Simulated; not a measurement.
System: TaRu.

Input file:

```
crystal:
  lattice:
    - [3.2653330745, 0.0, 0.0]
    - [0.0, 3.2653330745, 0.0]
    - [0.0, 0.0, 3.3872292745]
  atoms:
    - { symbol: Ta, position: [0.5, 0.5, 0.5] }
    - { symbol: Ru, position: [0.0, 0.0, 0.0] }
basis:
  ecutwfc: 420
kpoints:
  mp_grid: { grid: [20, 20, 18] }
hamiltonian:
  xc: pbesol
scf:
  occupations: { method: gaussian, width: 0.15 }
output:
  forces: true
  stress: true
  eigenvalues: true
  write_density: true
  write_potential: true
  elf: true
  volumetric_format: npy
```

Launched as:

```sh
dft run input.yaml --threads 2 --pin off --max-ram 5120MiB --backend cpu --events-out ev --progress --plain --runs-dir out
```

Below, planes, directions and counts refer to the conventional cell (a = 3.27 Å, b = 3.27 Å, c = 3.39 Å, α = 90.00°, β = 90.00°, γ = 90.00°).

Space group P4/mmm; changed on purpose from its base cell (strain +0.080 along x and y, +0.000 along z, atoms carried along); computed pressure about −30 GPa in this cell; computed without spin polarisation.

Level of theory: DFT PBEsol, scalar-relativistic, plane waves, PAW.

> What can the converged valence pseudo-density and electron localisation function tell about the bonding?

Ta–Ru (2.86 Å): the density is about 0.3 e/Å³ at the midpoint; the ELF is about 0.30 at the midpoint.
Ta–Ta (3.27 Å): ρ is about 0.2 e/Å³ halfway; the ELF is about 0.35 at the midpoint.
Ru–Ru (3.27 Å): the density is about 0.21 e/Å³ at the midpoint; the ELF is about 0.35 at the midpoint.

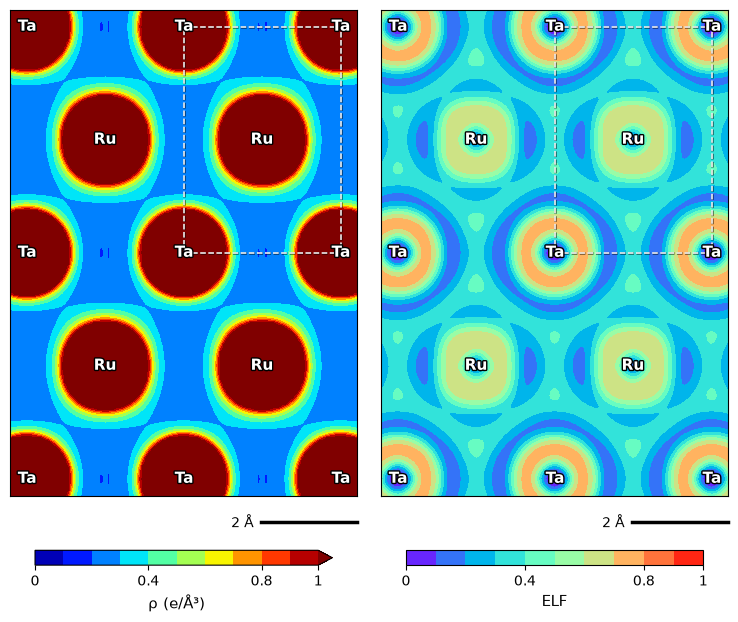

Computed valence pseudo-density and electron localisation function on the (101̄) plane of the conventional cell, in this order. 

The PBEsol single point behind this (2 atoms in its input) took 6.6 s on 2 threads of Intel Xeon 6975P-C (Granite Rapids), with a peak memory of 0.67 GiB. The host was shared, so the time is rough. The program was a development build.
